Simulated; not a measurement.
System: ZrS, space group Fm-3m (No. 225).

Input file:
```
crystal:
  lattice:
    - [0.0, 2.5680649653, 2.5680649653]
    - [2.5680649653, 0.0, 2.5680649653]
    - [2.5680649653, 2.5680649653, 0.0]
  atoms:
    - { symbol: Zr, position: [0.0, 0.0, 0.0] }
    - { symbol: S, position: [0.5, 0.5, 0.5] }
basis:
  ecutwfc: 420
kpoints:
  mp_grid: { grid: [16, 16, 16] }
hamiltonian:
  xc: lda
scf:
  occupations: { method: fermi_dirac, width: 0.15 }
output:
  eigenvalues: true
phonons:
  method: dfpt
  eigenvectors: true
  qmesh: [4, 4, 4]
  temperatures: { t_max: 1000, t_step: 100 }
  qpath:
    path:
      - [[0.0, 0.0, 0.0], [0.5, 0.0, 0.5], [0.625, 0.25, 0.625]]
      - [[0.375, 0.375, 0.75], [0.0, 0.0, 0.0], [0.5, 0.5, 0.5], [0.5, 0.25, 0.75], [0.5, 0.0, 0.5]]
    npoints: 8
```

Launched with:
```bash
dft run input.yaml --threads 2 --pin off --max-ram 6144MiB --backend cpu --events-out ev --progress --plain --runs-dir out
```

Calculation: harmonic phonon frequencies at the irreducible points of a q mesh with atoms at rest in the given cell, q in fractions of the reciprocal cell vectors, no long-range term at q = 0, imaginary frequencies are negative, the first points where there are many; plane waves with PAW datasets. Level: LDA, no spin polarisation.

wave cutoff 420 eV; k mesh 16×16×16; occupations Fermi–Dirac; smearing width 0.15 eV; pressure 0 GPa; phonon method linear response; q mesh 4×4×4.

Describe the result: the phonon frequencies at several wave vectors (in fractions of the reciprocal vectors of the given cell).

Imaginary modes appear at (0 0.25 −0.5), (0 −0.5 −0.5) and (0.25 −0.5 −0.25), the softest at 140.8i cm⁻¹, so the structure is dynamically unstable. The highest mode among the wave vectors computed lies at 354.5 cm⁻¹, at (0 0 −0.5).

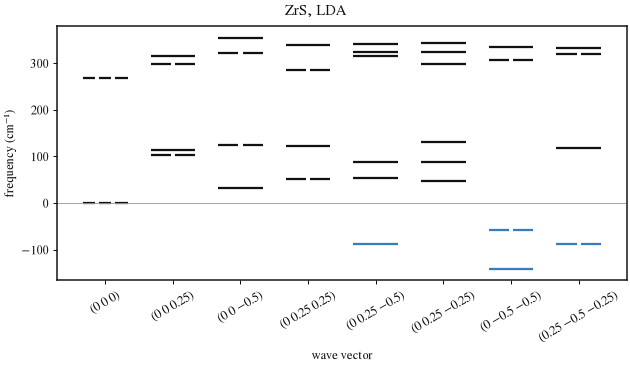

Imaginary frequencies are drawn as negative.

Limits of the calculation: metal sensitive to the k mesh; vibrations at or below zero.

Timing: a run of the LDA phonon calculation behind this needed 23 min of wall time on 2 threads of Arm Neoverse N1, with a peak memory of 3.9 GiB. The host was shared, so the time is rough. The program was a development build.
